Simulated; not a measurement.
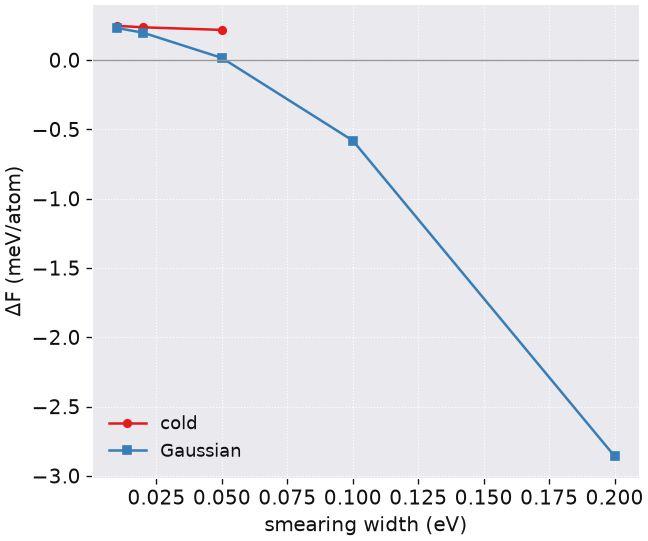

Free energy against smearing width for several smearing schemes.
Cu3Sn (Pmmn, 8 atoms in the cell); DFT PBE, scalar-relativistic, plane waves, PAW; cutoff 420 eV, 8×8×8 k-mesh.
ΔF is counted from the tetrahedron result.

**How far does each scheme shift the free energy at its largest width?**

Cold smearing: within 1 meV/atom of zero at 0.05 eV. Gaussian smearing: −2.9 meV/atom at 0.2 eV.

Run times: 9 timed runs behind this (PBE single point) took 79 s to 1.7 min of wall time each (median 94 s), on 2 threads of Arm Neoverse N1 or Intel Xeon at 2.5 GHz (Skylake/Cascade Lake). Shared hosts; development build.
